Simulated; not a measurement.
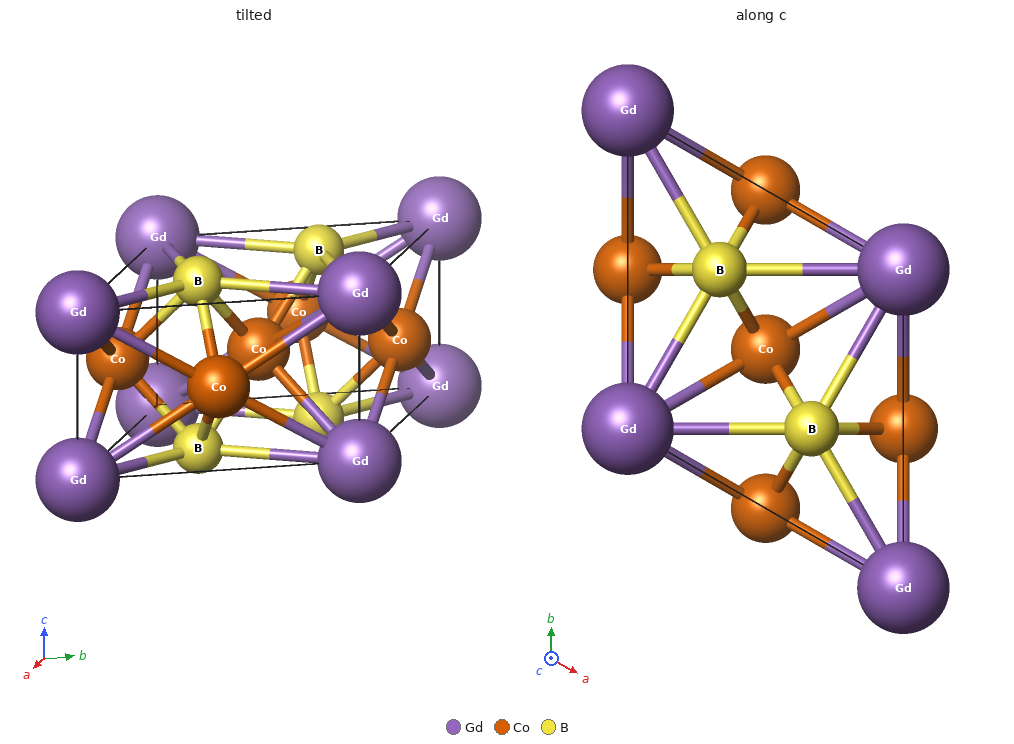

We look at a ball-and-stick model of the crystal slightly off an axis and along the c axis. Atoms at the boundary of the conventional unit cell (the box) are drawn once for each face, edge or corner they touch.

GdCo₃B₂, CeCo₃B₂ type, space group P6/mmm (No. 191), a = 5.029 Å, b = 5.029 Å, c = 3.008 Å, α = 90.00°, β = 90.00°, γ = 120.00°. Origin of the cell: a structure as deposited in the Crystallography Open Database. Earlier steps of the study may have refined or changed the cell and positions. An electronic-structure calculation with the program was run on it.

This one geometry was computed with an electronic-structure code (DFT, plane waves, PAW) at three levels of theory: PBE with spin-orbit coupling, PBEsol and LDA.

**Which level gives the highest pressure at this volume, and what does that say about its equilibrium volume?**

Highest: PBE with spin-orbit coupling (-0.1 GPa), which points to the largest equilibrium volume. Lowest, with the smallest volume: LDA (-13.4 GPa). Levels within 0.5 GPa of each other can't be told apart.

**How does the band gap change with the level of theory?**

All levels give a metal.

**Collect the results in a table.**

| level | cutoff (eV) | k-mesh of the run's cell | gap (eV) | pressure (GPa) | absolute moment (μB/atom) |
| --- | --- | --- | --- | --- | --- |
| PBE with spin-orbit coupling | 420 | 6×6×10 | metal | -0.1 | 1.19 |
| PBEsol | 420 | 6×6×10 | metal | -7.5 | 1.20 |
| LDA | 420 | 6×6×10 | metal | -13.4 | 1.19 |

Gaps are taken on the k-mesh, the band path or extra points of each run.

Wall time of the runs with 6 atoms in the input: PBEsol single point, 4.4 s; LDA single point, 5 s; PBE single point with spin-orbit coupling, 43 s. They ran on 4 threads of Intel Xeon Gold 6455B (Sapphire Rapids). Launch command: `dft run input.yaml --threads 4 --pin off --max-ram 8192MiB --backend cpu --events-out ev --progress --plain --runs-dir out`. The times give a sense of scale, and aren't a controlled comparison. The hosts were shared, and the program was a development build.
